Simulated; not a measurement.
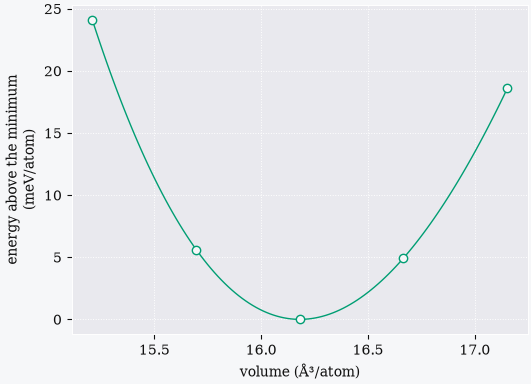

Plotted: energy above the minimum against volume.

Computed with an electronic-structure code: third-order Birch-Murnaghan fit to density functional energies at scaled volumes of the given relaxed cell, shape and atoms relaxed at each volume (as far as symmetry leaves them free); energies count from the fitted minimum; plane waves with PAW datasets, Γ-centred k mesh. Level: PBE, no spin polarisation.

For which of these solids was it computed?
A. PbO, P4/nmm (No. 129)
B. Re, P6_3/mmc (No. 194)
C. ZnAu, Pm-3m (No. 221)

C, ZnAu: energy above the minimum from 0.0 meV/atom to 24.1 meV/atom, V0 16.18 Å³/atom, B0 116 GPa. The others give: Re, energy above the minimum from 0.0 meV/atom to 68.3 meV/atom, V0 14.95 Å³/atom, B0 365 GPa; PbO, energy above the minimum from 0.0 meV/atom to 2.6 meV/atom, V0 23.09 Å³/atom, B0 6.85 GPa.

For PbO, limits of the calculation: pressure derivative unusual; weakly bound, no dispersion correction.

Cost: 15 of the runs behind this (inputs of 2 to 4 atoms) took 4 s to 2 min of wall time each (median 25 s), on one thread of Arm Neoverse V1 or Intel Xeon at 2.5 GHz (Skylake/Cascade Lake). The hosts were shared with other jobs. The program was a development build.
